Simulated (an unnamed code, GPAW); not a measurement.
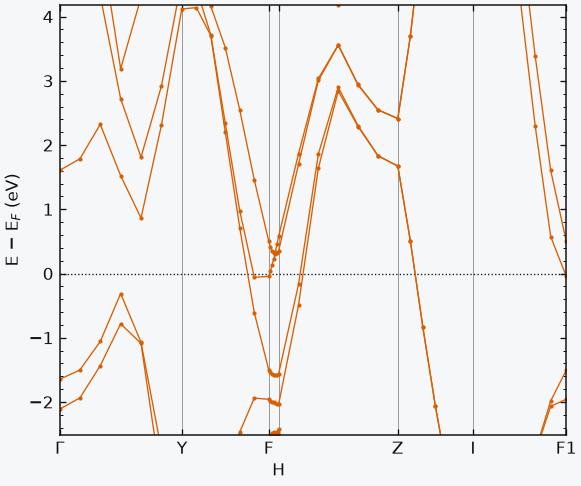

Band structure. Energies are counted from the Fermi level. The path runs straight from each named point to the next. The path has few k points, so lines between them are rough.

### Which system does the plot belong to?
A. Cu₃Al, space group Fm-3m (No. 225), 4 atoms in the primitive cell (cubic a = 5.776 Å); PBEsol
B. Ga, space group C2/c (No. 15), 2 atoms in the primitive cell (a = 4.26 Å, b = 4.26 Å, c = 3.33 Å, α = 90.66°, β = 90.66°, γ = 142.09°); PBEsol
C. CsCl-type RbAu, space group Pm-3m (No. 221), 2 atoms in the cell (cubic a = 4.098 Å); r2SCAN

B. A metal: bands cross the Fermi level along this path.

Level of theory: PBEsol, all-electron LAPW, no spin polarisation, no spin-orbit coupling, 7×7×6 k mesh, Fermi-Dirac smearing of 0.05 eV; code unnamed.

The k mesh is thin for a metal, so its Fermi level is uncertain. This isn't the form of Ga at room conditions, which is orthorhombic. Bands are joined in order of energy, so crossings between the computed points show as kinks or gaps. In reduced coordinates of the cell that was run, Y is (−0.279, −0.279, 0.003), F is (−0.287, −0.287, 0.482), H is (−0.272, −0.272, 0.523), Z is (0, 0, 0.5), I is (−0.5, 0.5, 0.5) and F1 is (−0.713, 0.287, 0.518).

Wall times: PBEsol band structure in the unnamed code (2 runs, 2 to 4 atoms), 18 to 22 s each on 1 to 2 threads. They ran on various Arm Neoverse and Intel Xeon processors. The times give a sense of scale. The hosts were shared, so the times are rough. The unnamed code was a development build.
